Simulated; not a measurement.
Read the following structure.

```
Ta O
1.0
     5.24711    0.00000    0.00000
     0.00000    5.24711    0.00000
     0.00000    0.00000    9.55142
Ta O
4 10
Direct
  0.00000 0.00000 0.19725
  0.50000 0.50000 0.30275
  0.50000 0.50000 0.69725
  0.00000 0.00000 0.80275
  0.00000 0.00000 0.00000
  0.75000 0.25000 0.25000
  0.25000 0.75000 0.25000
  0.75000 0.75000 0.25000
  0.25000 0.25000 0.25000
  0.50000 0.50000 0.50000
  0.25000 0.75000 0.75000
  0.75000 0.25000 0.75000
  0.25000 0.25000 0.75000
  0.75000 0.75000 0.75000
```

### What does this file describe?

Formula: Ta₂O₅. The space group is I4/mmm (No. 139); the lattice is body-centred tetragonal. Atoms per cell: 14 (4 Ta, 10 O). The coordination shell of Ta holds five O at 1.88 to 1.92 Å. Each O has two Ta in a linear arrangement at 1.88 to 1.92 Å. The bonds build a three-dimensional framework.

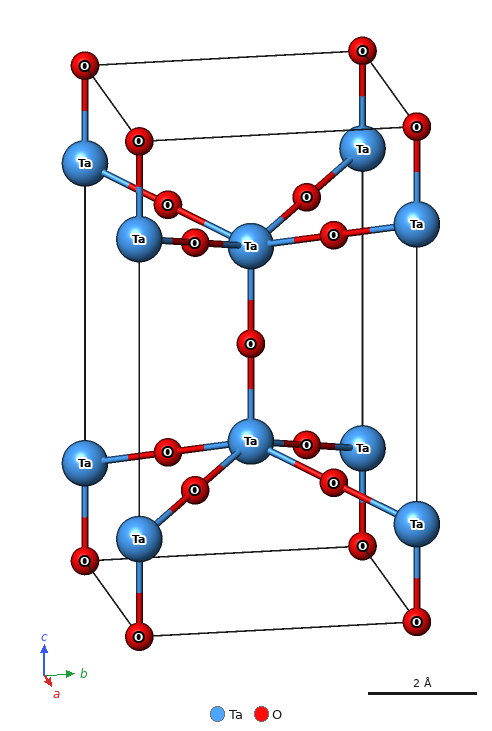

An orthographic ball-and-stick view of the structure, slightly off an axis. The edges of the conventional unit cell are marked. Colours: tantalum blue, oxygen red.

Its origin is a structure listed in the Materials Project. What is shown is the relaxed result from DFT r2SCAN, scalar-relativistic, plane waves, PAW.

Timing: the r2SCAN cell relaxation behind this (7 atoms in its input) took 3.8 min (wall time) on 2 threads of AMD EPYC (Zen 3), with a peak memory of 0.99 GiB. Launch command: `dft run input.yaml --threads 2 --pin off --max-ram 5120MiB --backend cpu --events-out ev --progress --plain --runs-dir out`. The host was shared, and the program was a development build.
